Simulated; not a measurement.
# Geometry relaxation, with input and output: TiAl (part 2 of 2)

The same run, continued: TiAl (P4/mmm, 2 atoms in the cell); DFT PBEsol, scalar-relativistic, plane waves, PAW, PAW set soft_1, no spin polarisation; cutoff 520 eV, 14×14×10 k-mesh, Gaussian smearing of 0.1 eV. The structure derives from an entry of the Crystallography Open Database.

Geometry of the input (Å; fractional positions):
```
2.8373  0.0000  0.0000
0.0000  2.8373  0.0000
0.0000  0.0000  4.0591
Ti 0.0000  0.0000  0.0000
Al 0.5000  0.5000  0.5000
```

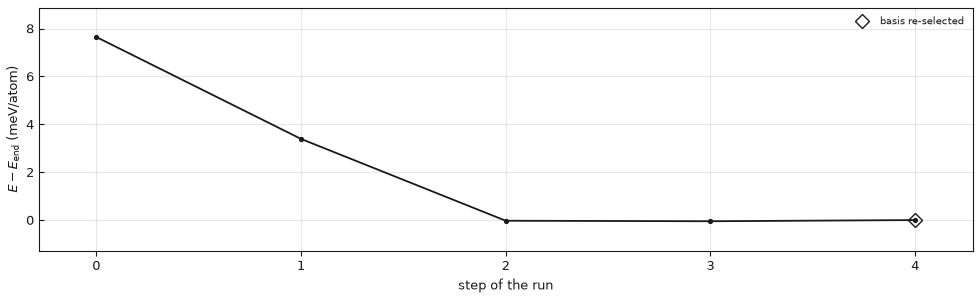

Fig. 1: Progress of the relaxation, step by step (the first geometry is step 0 here and step 1 in the log).

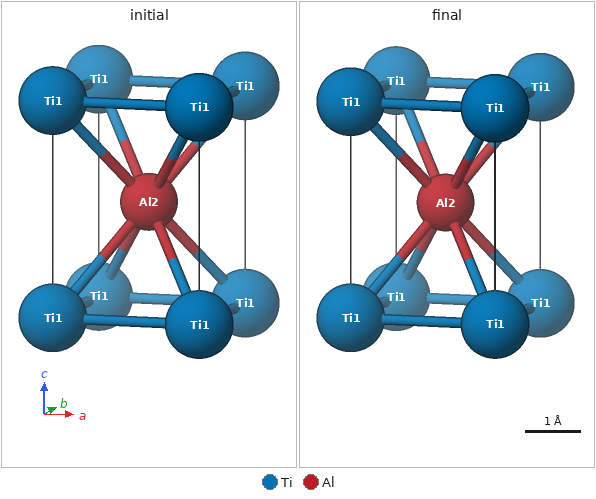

Fig. 2: Before (left) and after (right) the relaxation, at one scale (ball-and-stick view of the cell of the calculation, seen slightly off an axis). Over 3 geometry steps the energy falls by 7.7 meV per atom. All forces vanish by symmetry, so only the cell relaxes. The pressure goes from −3.99 to −0.01 GPa. The atoms keep their places relative to the cell (all moves are under 0.005 Å). The volume changes by −3.5 %, with a = b 2.837 → 2.795 Å (−1.5 %), c 4.059 → 4.038 Å (−0.5 %). Among the contacts that change: Ti1–Ti1 2.837 → 2.795 Å, Al2–Al2 2.837 → 2.795 Å, Ti1–Al2 2.854 → 2.825 Å. The space group stays P4/mmm (No. 123). A last SCF at the same geometry on a re-selected plane-wave basis shifts the energy by +0.0 meV per atom. (Atoms are counted from 1 in the order of the input.)

```
basis re-selected at this cell: Δ(F+E_penalty+E_count) = +9.845e-5 eV, ΔP = -0.002 GPa vs the last step (what re-selecting the basis moved, of the pressure what is left beyond the Pulay correction that the steps carried, after the strain that the cell walked since its last selection, with what the two solves' SCF thresholds leave and, on support functions, any second-order correction that the steps lacked; it is no measure of the basis error at this ecutwfc). This SCF's stress stands 4.50e-2 GPa from its target on what of the cell is left free (relax.cell.stress_tol is 5.00e-2 GPa) and its largest allowed force component is 1.55e-30 eV/Å (relax.f_tol is 5.00e-3 eV/Å): within both
SCF converged after 8 iterations
Free energy (F): -2999.275885 eV
Harris-Foulkes:  -2999.275885 eV  (|F-HF|=0.00e0)
Internal energy: -2999.267569 eV  (E = F + TS)
E sigma→0 (E₀):  -2999.271727 eV
Entropy (-TS):   -0.008316 eV (-4.158 meV/atom)
Fermi energy:    11.202812 eV
--- Per-component energies (eV) ---
  E_band       = -159.952552
  E_kinetic    = 305.271771
  E_local      = -1124.256750  (includes V_loc(G=0)·N_el)
  E_nonlocal   = 73.061992
  E_hartree    = 469.373330
  E_xc         = -153.408330
  E_vxc        = -175.305037  (∫ρ·V_xc dr)
  E_paw        = -1474.504323  (= ΣΔE_a)
  E_vpaw       = -177.471160  (= ΣTr[D̂ρ^β])
  E_aug_tail   = -0.000028  (compensation charges beyond the density's cutoff)
  E_ewald      = -1094.963755
  E_core_change = 0.158524  (= ΣΔE_core)
  E_smearing   = -0.008316  (= −TS)
  E_closure    = 0.000000  (closes the sum)
  Σ components = -2999.275885   (vs F -2999.275885, Δ=0.00e0)
--- Forces (eV/Å), atoms counted from 1 ---
  atom   1  Ti     0.00000000     0.00000000     0.00000000
  atom   2  Al    -0.00000000     0.00000000     0.00000000
  max |Σ_I F_I| component: 9.74e-31 eV/Å
--- Stress (GPa, compression-positive) ---
       -0.030305       0.000000       0.000000
        0.000000      -0.030305       0.000000
        0.000000       0.000000       0.044987
  P = ⅓ Tr σ = -0.0052 GPa (-0.052 kbar)
--- Band table (eV; the first three rows and the last of 216) ---
  k-point 0: bands = ["-45.1030", "-21.6139", "-21.1492", "-21.1492", "2.0492", "9.2550", "10.3203", "10.8534", "13.4406", "13.4406", "14.6123", "17.5643"]
  k-point 1: bands = ["-45.1030", "-21.6158", "-21.1491", "-21.1491", "2.1431", "8.8512", "10.3362", "11.0488", "13.4023", "13.4023", "14.6136", "17.8628"]
  k-point 2: bands = ["-45.1028", "-21.6207", "-21.1490", "-21.1490", "2.4162", "8.0023", "10.3785", "11.3591", "13.3060", "13.3060", "14.6172", "18.6352"]
  k-point 215: bands = ["-44.9709", "-21.6032", "-21.6032", "-21.4997", "8.5782", "8.8832", "8.8832", "13.1556", "13.3972", "13.8993", "15.4784", "15.4784"]
--- Relaxed structure (4 steps of the walk, 4 accepted, 1 SCFs on fresh bases) ---
  F+E_penalty+E_count = -2999.27588499 eV   max|allowed force component| = 1.547e-30 eV/Å   (the final SCF, on the basis selected at the relaxed cell)
  cell:  # Å, volume = 31.5421 Å³
    - [2.7947420408063843, 2.1365300283385222e-35, 0.0]
    - [2.1365300283385222e-35, 2.7947420408063843, 0.0]
    - [0.0, 0.0, 4.038373449089827]
  atoms:
    - { symbol: Ti, position: [3.8314495317395114e-35, 0.0, 0.0] }
    - { symbol: Al, position: [0.5, 0.5, 0.5000000000000001] }
```

## Trajectory as extended XYZ (Å, eV, eV/Å), 5 frames, from step=1 to step=5
```
2
Lattice="2.8373 0.0000 0.0000 0.0000 2.8373 0.0000 0.0000 0.0000 4.0591" Properties=species:S:1:pos:R:3:forces:R:3 step=1 energy=-2999.26059 pressure_GPa=-3.99
Ti    0.0000    0.0000    0.0000    0.0000   0.0000   0.0000
Al    1.4186    1.4186    2.0295    0.0000   0.0000   0.0000
2
Lattice="2.7733 0.0000 0.0000 0.0000 2.7733 0.0000 0.0000 0.0000 4.0039" Properties=species:S:1:pos:R:3:forces:R:3 step=2 energy=-2999.26910 pressure_GPa=3.03
Ti    0.0000    0.0000    0.0000    0.0000   0.0000   0.0000
Al    1.3866    1.3866    2.0019    0.0000   0.0000   0.0000
2
Lattice="2.7970 0.0000 0.0000 0.0000 2.7970 0.0000 0.0000 0.0000 4.0360" Properties=species:S:1:pos:R:3:forces:R:3 step=3 energy=-2999.27594 pressure_GPa=-0.13
Ti    0.0000    0.0000    0.0000    0.0000   0.0000   0.0000
Al    1.3985    1.3985    2.0180    0.0000   0.0000   0.0000
2
Lattice="2.7947 0.0000 0.0000 0.0000 2.7947 0.0000 0.0000 0.0000 4.0384" Properties=species:S:1:pos:R:3:forces:R:3 step=4 energy=-2999.27598 pressure_GPa=-0.00
Ti    0.0000    0.0000    0.0000    0.0000   0.0000   0.0000
Al    1.3974    1.3974    2.0192    0.0000   0.0000   0.0000
2
Lattice="2.7947 0.0000 0.0000 0.0000 2.7947 0.0000 0.0000 0.0000 4.0384" Properties=species:S:1:pos:R:3:forces:R:3 step=5 energy=-2999.27589 pressure_GPa=-0.01
Ti    0.0000    0.0000    0.0000    0.0000   0.0000   0.0000
Al    1.3974    1.3974    2.0192    0.0000   0.0000   0.0000
```

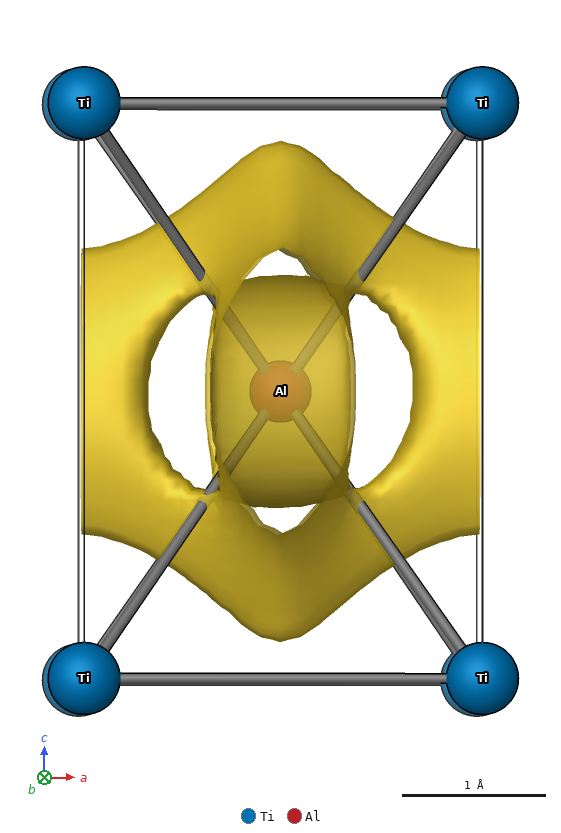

Fig. 3: Isosurface of the ELF at 0.6 (yellow), seen at an oblique angle. Only the valence region is drawn (cores and ρ < 0.01 e/Å³ removed). Sticks mark near contacts. The outline is the cell set on symmetry axes. The ELF exceeds this value in sheets that run through the cell in two directions, counted in one cell of 2 atoms.  Values along some short contacts: Ti–Ti (2.79 Å): the ELF is about 0.30 at the midpoint; no localised pair between them. Al–Al (2.79 Å): the ELF peaks at about 0.70 between the atoms. In a PAW calculation such maps are meaningful between the atoms, not at the nuclei.

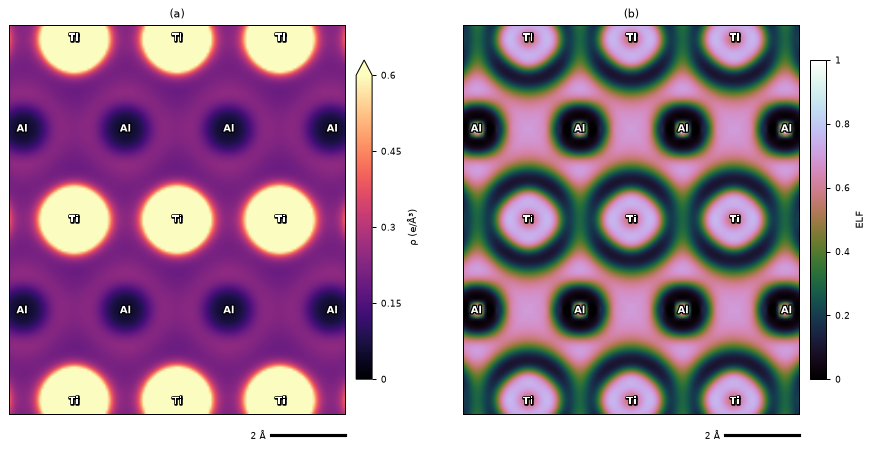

Fig. 4: (a) valence pseudo-density; (b) ELF on the (011) plane of the conventional cell. The section cuts through Ti and Al sites. Ti–Ti (2.79 Å): the density is about 0.24 e/Å³ at the midpoint; the ELF is about 0.30 at the midpoint; no shared electron pair. Al–Al (2.79 Å): ρ is about 0.23 e/Å³ halfway; the ELF peaks at about 0.70 between the atoms. Ti–Al (2.83 Å): ρ at the midpoint is about 0.21 e/Å³; the ELF is about 0.35 at the midpoint, as expected for nearly free electrons, as in a simple metal. Away from the nuclei the density in this plane falls to 0.19 e/Å³ at its lowest. The strong features right at Ti lie inside the PAW spheres (semicore, d or f shells) and say nothing about bonding.

## Key numbers

| quantity | value |
| --- | --- |
| outcome | converged |
| space group (tolerance 0.01 Å) | P4/mmm (123) |
| electrons treated | 15 |
| free energy | −2999.2759 eV |
| Fermi energy | 11.203 eV |
| gap on the k-point mesh | none (metallic) |
| pressure | −0.01 GPa |
| final volume | 31.54 Å³ |
| largest force (length of the vector) at the end | under 0.001 eV/Å |
| final cell | a = 2.795 Å, b = 2.795 Å, c = 4.038 Å, α = 90.00°, β = 90.00°, γ = 90.00° |
| wall time | 63 s |
| peak memory | 0.41 GiB |

Warnings of the run: the PAW datasets were made with another functional.

Hardware: one thread of Arm Neoverse N1. The host was shared, and the program was a development build.
